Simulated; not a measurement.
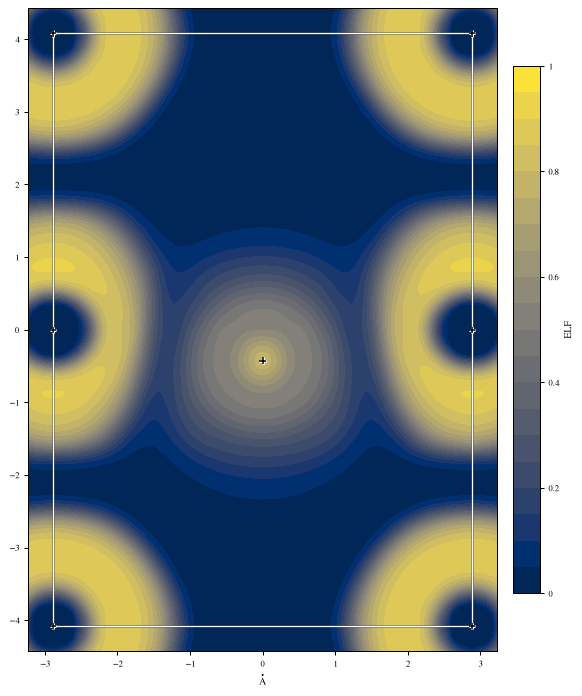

The electron localisation function on a plane through atoms (crosses mark nuclei in the plane).

Method: DFT PBEsol, scalar-relativistic, plane waves, PAW.

Candidates:
A. Na, a = 4.30 Å, b = 4.30 Å, c = 4.36 Å, α = 90.00°, β = 90.00°, γ = 90.00°. Space group I4/mmm; changed on purpose from its base cell (strain +0.015 along x and y, +0.030 along z, atoms carried along); computed without spin polarisation.
B. Ba3PbO, a = 5.30 Å, b = 5.30 Å, c = 5.46 Å, α = 90.00°, β = 90.00°, γ = 90.00°. Space group P4/mmm; changed on purpose from its base cell (strain -0.0300 x Voigt [1, 1, 0, 0, 0, 0], atoms carried along).
C. CsHgBr3, a = 5.77 Å, b = 8.16 Å, c = 8.16 Å, α = 90.00°, β = 90.00°, γ = 90.00°. Space group Amm2; changed on purpose from its base cell (atom 2 (Hg) moved by (-0.300, -0.300) A along y and z); not relaxed (largest force 0.4 eV/Å).

Question: Which system is this?

Answer: Candidate C: CsHgBr3 on the (010) plane of the conventional cell, which holds Cs, Hg and Br. Cs–Br (4.08 Å): the ELF is about 0 at the midpoint (no localised pair shows between them). Hg–Br (2.92 Å): the ELF is about 0.20 at the midpoint.

Time and hardware: 3 timed runs behind this (PBEsol single point) needed 8.8 to 88 s of wall time each, on one thread of Arm Neoverse V1. Launch command: `dft run input.yaml --threads 1 --pin off --max-ram 2560MiB --backend cpu --events-out ev --progress --plain --runs-dir out`. The hosts were shared, and the program was a development build.
